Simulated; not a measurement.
```
Zr Se
1.0
     3.87993    0.00000    0.00000
    -1.93996    3.36012    0.00000
     0.00000    0.00000    6.26762
Zr Se
1 2
Cartesian
  0.0000 0.0000 0.0000
  0.0000 2.2401 1.6597
  1.9400 1.1200 4.6079
```

Space group P-3m1; not relaxed (largest force 1.0 eV/Å); computed pressure about −8 GPa in this cell; PAW files of the earlier set (soft_1).

All numbers below come from DFT PBE+D3(BJ), scalar-relativistic, plane waves, PAW.

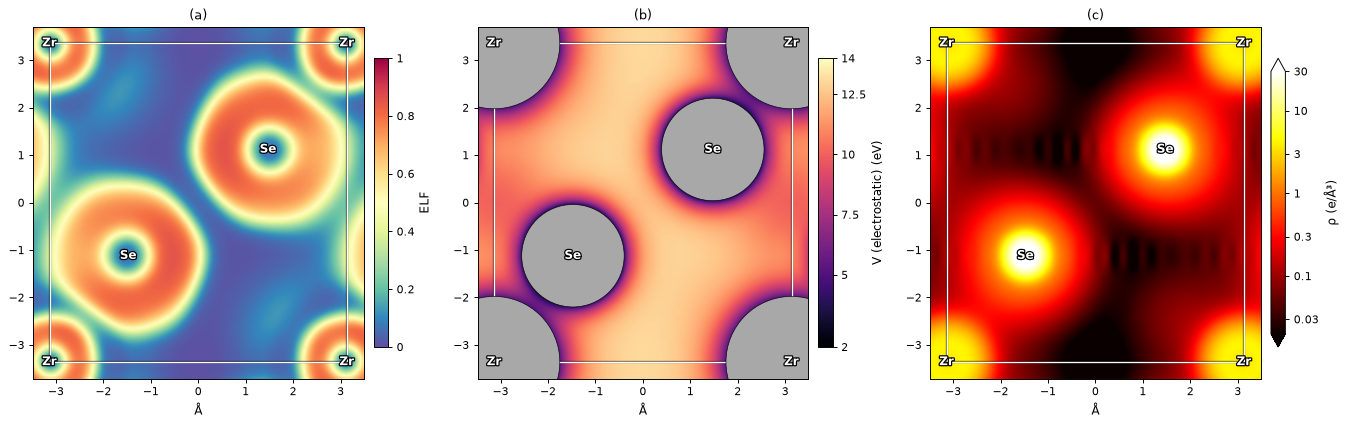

ZrSe2. (a) electron localisation function; (b) electrostatic potential energy of an electron; (c) valence pseudo-density on the (110) plane of the conventional cell. Grey discs cover the atomic cores in the potential map.

Core electrons are frozen (PAW), and the valence fields are smoothed inside the atomic spheres.

> What do the fields say about this system?

The plane passes through Zr and Se nuclei.
Zr–Se (2.79 Å): ρ at the midpoint is about 0.34 e/Å³; the ELF is about 0.45 at the midpoint.
Between the atoms the lowest density in this plane is 0.008 e/Å³.
The features right at Zr lie inside the PAW spheres, where the map follows smoothed inner orbitals and isn't to be read closely.
Outside the cores the potential energy rises away from the atoms and is highest about 2.7 Å from the nearest atoms; its zero is arbitrary.

Time and hardware: the PBE+D3(BJ) single point behind this (3 atoms in its input) took 19 s on one thread of Intel Xeon Platinum 8488C (Sapphire Rapids), with a peak memory of 0.61 GiB. Command: `dft run input.yaml --threads 1 --pin off --max-ram 2048MiB --backend cpu --events-out ev --progress --plain --runs-dir out`. The host was shared with other jobs. The program was a development build.
